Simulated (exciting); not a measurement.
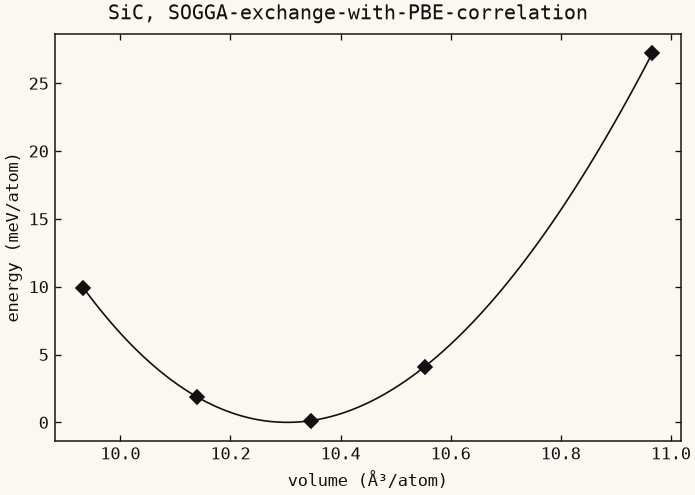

The figure shows the energy against volume for SiC, space group F-43m (No. 216).

Cell as given: a = 3.082 Å, b = 3.082 Å, c = 3.082 Å, α = 60.00°, β = 60.00°, γ = 60.00°; 2 atoms.

Computed with exciting sodium: all-electron LAPW DFT, no spin polarisation; energies at scaled volumes of the given cell, shape and fractions fixed, counted from the fit's minimum, third-order Birch-Murnaghan fit. Level: SOGGA-exchange-with-PBE-correlation.

```json
{"setting": "k mesh", "value": "5×5×5"}
{"setting": "occupations", "value": "Methfessel–Paxton"}
{"setting": "smearing width", "value": "0.05 eV"}
{"setting": "potentials", "value": "all electron LAPW+lo, shipped species files"}
{"setting": "program settings", "value": "rgkmax 7.5"}
```

The numbers behind the figure:

| volume (Å³/atom) | energy (meV/atom) |
| --- | --- |
| 9.93 | 9.94 |
| 10.14 | 1.88 |
| 10.35 | 0.12 |
| 10.55 | 4.11 |
| 10.97 | 27.26 |

Caveats: coarse k mesh.

Time and hardware: 5 of the runs behind this (exciting; inputs of 2 atoms) took 58 s to 2.5 min of wall time each (median 66 s), on one thread of Arm Neoverse V1. Launch command: `OMP_NUM_THREADS=1 exciting_smp`. The hosts were shared, so the times are rough.
